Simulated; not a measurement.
System: CuSn8O16 (cell with a defect).

Input

```
crystal:
  lattice:
    - [-4.8265175878, -4.8283675482, 0.0]
    - [-4.8265175878, 4.8283675482, 0.0]
    - [4.8265175878, 0.0, -6.4763333621]
  atoms:
    - { symbol: Sn, position: [0.125, 0.625, 0.25] }
    - { symbol: Sn, position: [0.875, 0.375, 0.75] }
    - { symbol: Sn, position: [0.625, 0.125, 0.25] }
    - { symbol: Sn, position: [0.375, 0.875, 0.75] }
    - { symbol: Sn, position: [0.75, 0.75, 0.5] }
    - { symbol: Sn, position: [0.5, 0.5, 0.0] }
    - { symbol: Sn, position: [0.25, 0.25, 0.5] }
    - { symbol: Sn, position: [0.0, 0.0, 0.0] }
    - { symbol: O, position: [0.4434210617, 0.7500826906, 0.5] }
    - { symbol: O, position: [0.1934210617, 0.5000826906, 0.0] }
    - { symbol: O, position: [0.9434210617, 0.2500826906, 0.5] }
    - { symbol: O, position: [0.6793048805, -0.0052671348, 0.0024476345] }
    - { symbol: O, position: [0.1250826906, 0.3184210617, 0.25] }
    - { symbol: O, position: [0.8622405046, 0.0650998909, 0.7375223733] }
    - { symbol: O, position: [0.6250826906, 0.8184210617, 0.25] }
    - { symbol: O, position: [0.3750826906, 0.5684210617, 0.75] }
    - { symbol: O, position: [0.1249173094, 0.9315789383, 0.25] }
    - { symbol: O, position: [0.8749173094, 0.6815789383, 0.75] }
    - { symbol: O, position: [0.6249173094, 0.4315789383, 0.25] }
    - { symbol: O, position: [0.375111462, 0.1668209446, 0.7438374426] }
    - { symbol: O, position: [0.0565789383, 0.7499173094, 0.5] }
    - { symbol: O, position: [0.8092515037, 0.493839346, -0.0134424777] }
    - { symbol: O, position: [0.5565789383, 0.2499173094, 0.5] }
    - { symbol: O, position: [0.3065789383, 0.9999173094, 0.0] }
    - { symbol: Cu, position: [0.7018502205, 0.2146421097, 0.8889102914], spin: 2.0 }
  host:
    lattice:
      - [4.8265175878, 0.0, 0.0]
      - [0.0, 4.8283675482, 0.0]
      - [0.0, 0.0, 3.2381666811]
    atoms:
      - { symbol: Sn, position: [0.5, 0.5, 0.5] }
      - { symbol: Sn, position: [0.0, 0.0, 0.0] }
      - { symbol: O, position: [0.3064962477, 0.3066616288, 0.0] }
      - { symbol: O, position: [0.8064962477, 0.1933383712, 0.5] }
      - { symbol: O, position: [0.1935037523, 0.8066616288, 0.5] }
      - { symbol: O, position: [0.6935037523, 0.6933383712, 0.0] }
basis:
  ecutwfc: 420
  xc_grid: 2
kpoints:
  mp_grid: { grid: [3, 3, 3], shift: [0.0, 0.0, 0.0] }
hamiltonian:
  xc: pbe
scf:
  occupations: { method: gaussian, width: 0.01 }
output:
  forces: true
  stress: false
  eigenvalues: true
  populations: true
  charged_corrections:
    defect_position: [0.6875, 0.1875, 0.875]
    epsilon: [[14.0283, 0.0, 0.0], [0.0, 14.0284, 0.0], [0.0, 0.0, 10.8953]]
  write_density: true
  write_potential: true
  elf: true
  volumetric_format: npy
magnetization:
  spin_polarized: true
relax:
  adjacent_minimum: "off"
  f_tol: 0.025
  max_steps: 45
```

Run with:

```sh
dft run input.yaml --threads 4 --pin off --max-ram 10240MiB --backend cpu --events-out ev --progress --plain --runs-dir out
```

The fields are those of the run's last geometry, not of the input's.

The program warned that a starting moment wasn't kept; spin-polarised, but the moments vanished.

These are results of DFT PBE, scalar-relativistic, plane waves, PAW, not measurements.

Q: What can the converged valence pseudo-density and electron localisation function tell about the bonding?

A: Sn–O (2.04 Å): ρ at the midpoint is about 0.69 e/Å³; the ELF peaks at about 0.80 in the valence shell of O, 0.6 Å from its nucleus, and is about 0.25 at the midpoint (no shared electron pair shows on this line).
Sn–O (2.16 Å): ρ at the midpoint is about 0.54 e/Å³; the ELF peaks at about 0.85 in the valence shell of O, 0.6 Å from its nucleus, and is about 0.20 at the midpoint: no localised pair shows between them.

Q: Does the calculation give a band gap?

A: It has no gap at the Fermi level in this calculation.

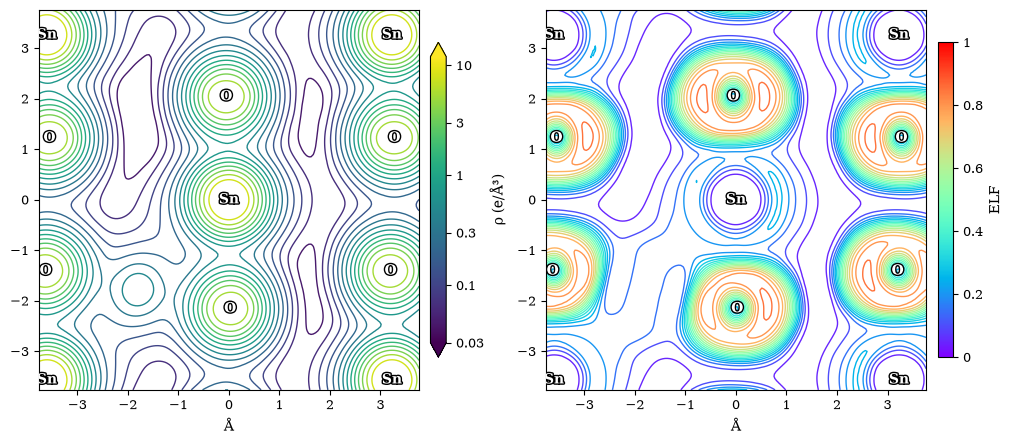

Computed valence pseudo-density and electron localisation function on the (001) plane of the calculation cell, in this order. Atoms just off the plane (Cu, 0.9 Å away) can leave unmarked features too.

Core electrons are frozen (PAW), and the valence fields are smoothed inside the atomic spheres.

Cost: the PBE relaxation behind this (25 atoms in its input) took 6.6 min of wall time on 4 threads of Arm Neoverse V2, with a peak memory of 1.7 GiB. The machine was shared, so the time is rough. The program was a development build.
